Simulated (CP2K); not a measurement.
# NaH (Fm-3m) in CP2K: equation of state

Aim: energy against volume of NaH in PBEsol, for its equilibrium volume and stiffness.

Program: CP2K 2026.2. These are calculated values, not measurements. Logs are shortened: lines on timing, memory, paths and dates and some standing lists are left out, and cuts for length are marked.

### Step 1. The structure

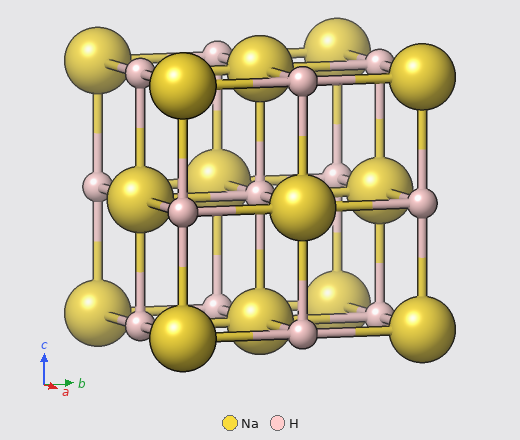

The structure, seen slightly off an axis (sodium yellow, hydrogen pink).

### Step 2. Single point, PBEsol, 14.53 Å³/atom

File nah_eos.inp:

```
&GLOBAL
  PROJECT nah_eos
  RUN_TYPE ENERGY_FORCE
  PRINT_LEVEL LOW
&END GLOBAL
&FORCE_EVAL
  METHOD QS
  STRESS_TENSOR ANALYTICAL
  &DFT
    BASIS_SET_FILE_NAME BASIS_MOLOPT_UZH
    POTENTIAL_FILE_NAME POTENTIAL_UZH
    &MGRID
      CUTOFF 1350
      REL_CUTOFF 60
      NGRIDS 4
    &END MGRID
    &QS
      METHOD GPW
      EPS_DEFAULT 1.0E-10
    &END QS
    &KPOINTS
      SCHEME MONKHORST-PACK 9 9 9
      GAMMA_CENTERED T
      SYMMETRY T
      SYMMETRY_BACKEND SPGLIB
    &END KPOINTS
    &SCF
      SCF_GUESS ATOMIC
      EPS_SCF 1.0E-6
      MAX_SCF 100
      ADDED_MOS 10
      CHOLESKY OFF
      EPS_EIGVAL 1.0E-7
      &DIAGONALIZATION ON
        ALGORITHM STANDARD
      &END DIAGONALIZATION
      &MIXING ON
        METHOD BROYDEN_MIXING
        ALPHA 0.4
        BETA 1.5
        NBUFFER 8
      &END MIXING
      &SMEAR ON
        METHOD FERMI_DIRAC
        ELECTRONIC_TEMPERATURE 580.23
      &END SMEAR
    &END SCF
    &XC
      &XC_FUNCTIONAL
        &GGA_X_PBE_SOL
        &END GGA_X_PBE_SOL
        &GGA_C_PBE_SOL
        &END GGA_C_PBE_SOL
      &END XC_FUNCTIONAL
    &END XC
    &PRINT
      &KPOINTS ON
      &END KPOINTS
      &MULLIKEN ON
      &END MULLIKEN
      &MO ON
        ENERGIES T
        OCCUPATION_NUMBERS T
        &EACH
          QS_SCF 0
        &END EACH
        ADD_LAST NUMERIC
      &END MO
    &END PRINT
  &END DFT
  &SUBSYS
    &CELL
      A 3.4506810922 0.0000000000 0.0000000000
      B 1.7253405461 2.9883774862 0.0000000000
      C 1.7253405461 0.9961258287 2.8174693136
      PERIODIC XYZ
    &END CELL
    &COORD
      SCALED
      Na  0.0000000000 0.0000000000 0.0000000000
      H   0.5000000000 0.5000000000 0.5000000000
    &END COORD
    &KIND Na
      BASIS_SET TZVP-MOLOPT-PBE-GTH-q9
      POTENTIAL GTH-PBE-q9
    &END KIND
    &KIND H
      BASIS_SET TZVP-MOLOPT-PBE-GTH-q1
      POTENTIAL GTH-PBE-q1
    &END KIND
    &PRINT
      &ATOMIC_COORDINATES ON
      &END ATOMIC_COORDINATES
      &CELL ON
      &END CELL
    &END PRINT
  &END SUBSYS
  &PRINT
    &FORCES ON
    &END FORCES
    &STRESS_TENSOR ON
    &END STRESS_TENSOR
  &END PRINT
&END FORCE_EVAL
```

Potentials or basis: POTENTIAL_UZH Na GTH-PBE-q9, H GTH-PBE-q1; TZVP-MOLOPT-PBE-GTH basis.

Run with:

```console
$ OMP_NUM_THREADS=1 cp2k.psmp -i nah_eos.inp -o nah_eos.out
```

nah_eos.out:

```text

 CP2K| version string:                                       CP2K version 2026.2
 CP2K| Input file name                                               nah_eos.inp

 GLOBAL| Force Environment number                                              1
 GLOBAL| Basis set file name                                    BASIS_MOLOPT_UZH
 GLOBAL| Potential file name                                       POTENTIAL_UZH
 GLOBAL| MM Potential file name                                     MM_POTENTIAL
 GLOBAL| Coordinate file name                                      __STD_INPUT__
 GLOBAL| Method name                                                        CP2K
 GLOBAL| Project name                                                    nah_eos
 GLOBAL| Run type                                                   ENERGY_FORCE
 GLOBAL| FFT library                                                       FFTW3
[... 8 lines left out ...]
 GLOBAL| CPU model name                                                  UNKNOWN

 CELL| Volume [angstrom^3]:                                            29.053568
 CELL| Vector a [angstrom]:       3.451     0.000     0.000   |a| =     3.450681
 CELL| Vector b [angstrom]:       1.725     2.988     0.000   |b| =     3.450681
 CELL| Vector c [angstrom]:       1.725     0.996     2.817   |c| =     3.450681
 CELL| Angle (b,c), alpha [degree]:                                    60.000000
 CELL| Angle (a,c), beta  [degree]:                                    60.000000
 CELL| Angle (a,b), gamma [degree]:                                    60.000000
 CELL| Numerically orthorhombic:                                              NO
 CELL| Periodicity                                                           XYZ

 CELL_REF| Volume [angstrom^3]:                                        29.053568
 CELL_REF| Vector a [angstrom     3.451     0.000     0.000   |a| =     3.450681
 CELL_REF| Vector b [angstrom     1.725     2.988     0.000   |b| =     3.450681
 CELL_REF| Vector c [angstrom     1.725     0.996     2.817   |c| =     3.450681
 CELL_REF| Angle (b,c), alpha [degree]:                                60.000000
 CELL_REF| Angle (a,c), beta  [degree]:                                60.000000
[... 15 lines left out ...]
                             - Atoms:                                          2
                             - Shell sets:                                     2
                             - Shells:                                        10
                             - Primitive Cartesian functions:                 12
                             - Cartesian basis functions:                     16
                             - Spherical basis functions:                     16

  Maximum angular momentum of- Orbital basis functions:                        1
                             - Local part of the GTH pseudopotential:          2
                             - Non-local part of the GTH pseudopotential:      1

 MODULE QUICKSTEP: ATOMIC COORDINATES IN ANGSTROM

   Atom Kind Element         X             Y             Z       Z(eff)     Mass
      1    1 Na   11      0.000000      0.000000      0.000000   9.0000  22.9898
      2    2 H     1      3.450681      1.992252      1.408735   1.0000   1.0079

 SCF PARAMETERS         Density guess:                                    ATOMIC
                        --------------------------------------------------------
                        max_scf:                                             100
[... 7 lines left out ...]
                        --------------------------------------------------------
                        level_shift [a.u.]:                             0.000000
                        added MOs                                        10    0
                        --------------------------------------------------------
                        Mixing method:                            BROYDEN_MIXING
[... 11 lines left out ...]
 *******************************************************************************
 BRILLOUIN| K-point scheme                                        Monkhorst-Pack
 BRILLOUIN| K-Point grid                                             9    9    9
 BRILLOUIN| Gamma-centered k-point mesh                                     ON
 BRILLOUIN| K-point symmetry accuracy                               0.100000E-05
 BRILLOUIN| K-Point point group symmetrization                                ON
 BRILLOUIN| Symmetry backend                                             SPGLIB
 BRILLOUIN| Symmetry reduction method                                    SPGLIB
 BRILLOUIN| Wavefunction type                                            COMPLEX
 BRILLOUIN| List of Kpoints [2 Pi/Bohr]                                       35
 BRILLOUIN| Number           Weight            X              Y              Z
 BRILLOUIN|     1           0.01097       -0.44444       -0.44444       -0.44444
 BRILLOUIN|     2           0.03292       -0.44444       -0.44444       -0.33333
 BRILLOUIN|     3           0.03292       -0.44444       -0.44444       -0.22222
 BRILLOUIN|     4           0.03292       -0.44444       -0.44444       -0.11111
 BRILLOUIN|     5           0.00823       -0.44444       -0.44444        0.00000
 BRILLOUIN|     6           0.01646       -0.44444       -0.44444        0.11111
[... 27 lines left out ...]
 BRILLOUIN|    34           0.00823       -0.11111       -0.11111        0.00000
 BRILLOUIN|    35           0.00137        0.00000        0.00000        0.00000
 *******************************************************************************

 Extrapolation method: initial_guess

 Number of electrons:                                                         10
 Number of occupied orbitals:                                                  5
 Number of molecular orbitals:                                                15

 Number of orbital functions:                                                 16
 Number of independent orbital functions:                                     16

 SCF WAVEFUNCTION OPTIMIZATION

  Step     Update method      Time    Convergence         Total energy    Change
  ------------------------------------------------------------------------------
     1 NoMix/Diag. 0.40E+00    1.8     0.85878673       -48.4033752542 -4.84E+01
     2 Broy./Diag. 0.40E+00    2.2     0.09032844       -48.3584022906  4.50E-02
     3 Broy./Diag. 0.40E+00    2.2     0.23634266       -48.4135953870 -5.52E-02
     4 Broy./Diag. 0.40E+00    2.2     0.01054421       -48.4060236966  7.57E-03
     5 Broy./Diag. 0.40E+00    2.3     0.01347304       -48.4115052125 -5.48E-03
     6 Broy./Diag. 0.40E+00    2.2     0.00257166       -48.3915236144  2.00E-02
     7 Broy./Diag. 0.40E+00    2.3     0.00016375       -48.3840174867  7.51E-03
     8 Broy./Diag. 0.40E+00    2.3     0.00028989       -48.3855554165 -1.54E-03
     9 Broy./Diag. 0.40E+00    2.3     0.00025574       -48.3855843248 -2.89E-05
    10 Broy./Diag. 0.40E+00    2.3     0.00004574       -48.3852567585  3.28E-04
    11 Broy./Diag. 0.40E+00    2.3     0.00001579       -48.3852287220  2.80E-05
    12 Broy./Diag. 0.40E+00    2.3     0.00000081       -48.3852326830 -3.96E-06

  *** SCF run converged in    12 steps ***

  Electronic density on regular grids:         -9.9999999872        0.0000000128
  Core density on regular grids:                9.9999999998       -0.0000000002
  Total charge density on r-space grids:        0.0000000126
  Total charge density g-space grids:           0.0000000126

  Overlap energy of the core charge distribution:               0.00000000000000
  Self energy of the core charge distribution:                -99.48983921105845
  Core Hamiltonian energy:                                     31.27854521454907
  Hartree energy:                                              27.28776275755122
  Exchange-correlation energy:                                 -7.46170144408989
  Electronic entropic energy:                                  -0.00000000000000
  Fermi energy:                                                 0.07033538026803

  Total energy:                                               -48.38523268304805
  Total energy (extrapolated to T->0):                        -48.38523268304805

 MO| EIGENVALUES AND OCCUPATION NUMBERS FOR K POINT 1
 MO|
 MO|  Index      Eigenvalue [a.u.]        Eigenvalue [eV]             Occupation
 MO|      1              -1.840244             -50.075589               2.000000
 MO|      2              -0.810470             -22.054020               2.000000
 MO|      3              -0.807729             -21.979422               2.000000
 MO|      4              -0.807729             -21.979422               2.000000
 MO|      5              -0.036736              -0.999642               2.000000
 MO|      6               0.142787               3.885421               0.000000
 MO|      7               0.399199              10.862756               0.000000
 MO|      8               0.628869              17.112408               0.000000
 MO|      9               0.628869              17.112408               0.000000
 MO|     10               0.797635              21.704760               0.000000
 MO|     11               1.278646              34.793739               0.000000
 MO|     12               1.278646              34.793739               0.000000
 MO|     13               1.325028              36.055839               0.000000
 MO|     14               2.152498              58.572451               0.000000
 MO|     15               5.382562             146.466965               0.000000
 MO| Sum:                                                              10.000000
 MO| E(Fermi):            0.070335 a.u.          1.913923 eV
 MO| Band gap:            0.179523 a.u.          4.885062 eV
[... 265 lines left out ...]
 MO| EIGENVALUES AND OCCUPATION NUMBERS FOR K POINT 14
 MO|
 MO|  Index      Eigenvalue [a.u.]        Eigenvalue [eV]             Occupation
 MO|      1              -1.840173             -50.073661               2.000000
 MO|      2              -0.809732             -22.033919               2.000000
 MO|      3              -0.809031             -22.014854               2.000000
 MO|      4              -0.808374             -21.996978               2.000000
 MO|      5              -0.000005              -0.000141               2.000000
 MO|      6               0.192945               5.250289               0.000000
 MO|      7               0.268218               7.298582               0.000000
 MO|      8               0.389996              10.612335               0.000000
 MO|      9               0.546604              14.873843               0.000000
 MO|     10               1.011174              27.515442               0.000000
 MO|     11               1.450991              39.483473               0.000000
 MO|     12               1.937102              52.711231               0.000000
 MO|     13               2.064838              56.187089               0.000000
 MO|     14               3.349336              91.140076               0.000000
 MO|     15               4.853369             132.066874               0.000000
 MO| Sum:                                                              10.000000
 MO| E(Fermi):            0.070335 a.u.          1.913923 eV
 MO| Band gap:            0.192950 a.u.          5.250429 eV

 [... the levels of further k-points ...]

 !-----------------------------------------------------------------------------!
                     Mulliken Population Analysis

 #  Atom  Element  Kind  Atomic population                           Net charge
       1     Na       1          8.525993                              0.474007
       2     H        2          1.474007                             -0.474007
 # Total charge                             10.000000                  0.000000

 !-----------------------------------------------------------------------------!

 ENERGY| Total FORCE_EVAL ( QS ) energy [hartree]            -48.385233592428904

 FORCES| Atomic forces [hartree/bohr]
 FORCES|   Atom     x               y               z               |f|
 FORCES|      1 -3.11013331E-14  5.78650620E-15  1.63073500E-14   3.55908168E-14
 FORCES|      2  6.68678209E-16  7.89154483E-16  2.39120001E-16   1.06163728E-15
 FORCES| Sum    -3.04326549E-14  6.57566068E-15  1.65464700E-14
 FORCES| Total atomic force                                       3.52586368E-14

 STRESS| Analytical stress tensor [bar]
 STRESS|                        x                   y                   z
 STRESS|      x       -9.58487597507E+03   6.47007182405E+00   4.57503158131E+00
 STRESS|      y        6.47007182405E+00  -9.59234797888E+03   2.64174550205E+00
 STRESS|      z        4.57503158131E+00   2.64174550205E+00  -9.59421511624E+03
 STRESS| 1/3 Trace                                            -9.59047969007E+03
 STRESS| Determinant                                          -8.82105530451E+11

 STRESS| Eigenvectors and eigenvalues of the analytical stress tensor [bar]
 STRESS|                        1                   2                   3
 STRESS| Eigenvalues  -9.59608354283E+03  -9.59608264055E+03  -9.57927288682E+03
 STRESS|      x          -0.230760221924     -0.529216873340      0.816504268788
 STRESS|      y           0.795706802231      0.380321441175      0.471387617854
 STRESS|      z          -0.560000361483      0.758475512034      0.333338405804
```

Run time: 31 s. Hardware: 1 thread of Arm Neoverse V2, shared host; peak memory 0.48 GiB.

Results:

| Property | Result |
| --- | --- |
| Free energy | -1316.6292 eV |
| Pressure | -1.0 GPa |
| Band gap on the k mesh | 3.88 eV, indirect (least direct gap 4.63 eV) |
| Mulliken charges | Na +0.47; H -0.47 e |

Caveat: Mulliken charges move with the basis; the potentials were made for another functional, which shifts forces and pressure; an odd mesh through Γ misses points on the zone boundary, where band edges often lie; the basis of atomic orbitals isn't converged, which shifts pressures, moduli and gaps.

### Step 3. Single point, PBEsol, 14.24 Å³/atom (volume scaled by 0.98)

Edit nah_eos.inp of step 2 so:

```diff
@@ -11,2 +11,3 @@
     POTENTIAL_FILE_NAME POTENTIAL_UZH
+    WFN_RESTART_FILE_NAME previous-RESTART.kp
     &MGRID
@@ -27,3 +28,3 @@
     &SCF
-      SCF_GUESS ATOMIC
+      SCF_GUESS RESTART
       EPS_SCF 1.0E-6
@@ -72,5 +73,5 @@
     &CELL
-      A 3.4506810922 0.0000000000 0.0000000000
-      B 1.7253405461 2.9883774862 0.0000000000
-      C 1.7253405461 0.9961258287 2.8174693136
+      A 3.4275214609 0.0000000000 0.0000000000
+      B 1.7137607304 2.9683206571 0.0000000000
+      C 1.7137607304 0.9894402190 2.7985595538
       PERIODIC XYZ
```

Potentials or basis: POTENTIAL_UZH Na GTH-PBE-q9, H GTH-PBE-q1; TZVP-MOLOPT-PBE-GTH basis.

Run with:

```console
$ OMP_NUM_THREADS=1 cp2k.psmp -i nah_eos.inp -o nah_eos.out
```

Run time: 36 s. Hardware: 1 thread of Arm Neoverse V2, shared host; peak memory 0.42 GiB.

It converged, with:

```
Free energy            : -1316.6331 eV
Pressure               : -0.5 GPa
Band gap on the k mesh : 3.92 eV, indirect (least direct gap 4.68 eV)
Mulliken charges       : Na +0.48; H -0.48 e
```

Caveat: Mulliken charges move with the basis; the potentials were made for another functional, which shifts forces and pressure; an odd mesh through Γ misses points on the zone boundary, where band edges often lie; the basis of atomic orbitals isn't converged, which shifts pressures, moduli and gaps.

### Step 4. Single point, PBEsol, 14.82 Å³/atom (volume scaled by 1.02)

Edit nah_eos.inp of step 3 so:

```diff
@@ -73,5 +73,5 @@
     &CELL
-      A 3.4275214609 0.0000000000 0.0000000000
-      B 1.7137607304 2.9683206571 0.0000000000
-      C 1.7137607304 0.9894402190 2.7985595538
+      A 3.4735339509 0.0000000000 0.0000000000
+      B 1.7367669754 3.0081686423 0.0000000000
+      C 1.7367669754 1.0027228807 2.8361285946
       PERIODIC XYZ
```

Run with:

```console
$ OMP_NUM_THREADS=1 cp2k.psmp -i nah_eos.inp -o nah_eos.out
```

Wall time 37 s (1 thread of Arm Neoverse V2, shared host); peak memory 0.48 GiB.

The run converged. Its results:

```yaml
Free_energy: -1316.6250 eV
Pressure: -1.3 GPa
Band_gap_on_the_k_mesh: 3.84 eV, indirect (least direct gap 4.58 eV)
Mulliken_charges: Na +0.47; H -0.47 e
```

Caveat: Mulliken charges move with the basis; the potentials were made for another functional, which shifts forces and pressure; an odd mesh through Γ misses points on the zone boundary, where band edges often lie; the basis of atomic orbitals isn't converged, which shifts pressures, moduli and gaps.

### Step 5. Single point, PBEsol, 13.95 Å³/atom (volume scaled by 0.96)

Edit nah_eos.inp of step 4 so:

```diff
@@ -73,5 +73,5 @@
     &CELL
-      A 3.4735339509 0.0000000000 0.0000000000
-      B 1.7367669754 3.0081686423 0.0000000000
-      C 1.7367669754 1.0027228807 2.8361285946
+      A 3.4040445497 0.0000000000 0.0000000000
+      B 1.7020222748 2.9479890556 0.0000000000
+      C 1.7020222748 0.9826630185 2.7793907361
       PERIODIC XYZ
```

Run with:

```console
$ OMP_NUM_THREADS=1 cp2k.psmp -i nah_eos.inp -o nah_eos.out
```

It took 36 s on 1 thread of Arm Neoverse V2, shared host; peak memory 0.42 GiB.

It converged, with:

```yaml
Free_energy: -1316.6341 eV
Pressure: -0.1 GPa
Band_gap_on_the_k_mesh: 3.96 eV, indirect (least direct gap 4.73 eV)
Mulliken_charges: Na +0.49; H -0.49 e
```

Caveat: Mulliken charges move with the basis; the potentials were made for another functional, which shifts forces and pressure; an odd mesh through Γ misses points on the zone boundary, where band edges often lie; the basis of atomic orbitals isn't converged, which shifts pressures, moduli and gaps.

### Step 6. Single point, PBEsol, 15.11 Å³/atom (volume scaled by 1.04)

Edit nah_eos.inp of step 5 so:

```diff
@@ -73,5 +73,5 @@
     &CELL
-      A 3.4040445497 0.0000000000 0.0000000000
-      B 1.7020222748 2.9479890556 0.0000000000
-      C 1.7020222748 0.9826630185 2.7793907361
+      A 3.4960899981 0.0000000000 0.0000000000
+      B 1.7480449991 3.0277027523 0.0000000000
+      C 1.7480449991 1.0092342507 2.8545455300
       PERIODIC XYZ
```

Potentials or basis: POTENTIAL_UZH Na GTH-PBE-q9, H GTH-PBE-q1; TZVP-MOLOPT-PBE-GTH basis.

Run with:

```console
$ OMP_NUM_THREADS=1 cp2k.psmp -i nah_eos.inp -o nah_eos.out
```

Run time: 36 s. Hardware: 1 thread of Arm Neoverse V2, shared host; peak memory 0.48 GiB.

It converged, with:

- Free energy: -1316.6195 eV
- Pressure: -1.7 GPa
- Band gap on the k mesh: 3.80 eV, indirect (least direct gap 4.53 eV)
- Mulliken charges: Na +0.46; H -0.46 e

Caveat: Mulliken charges move with the basis; the potentials were made for another functional, which shifts forces and pressure; an odd mesh through Γ misses points on the zone boundary, where band edges often lie; the basis of atomic orbitals isn't converged, which shifts pressures, moduli and gaps.

(Continued in part 2 of 2.)
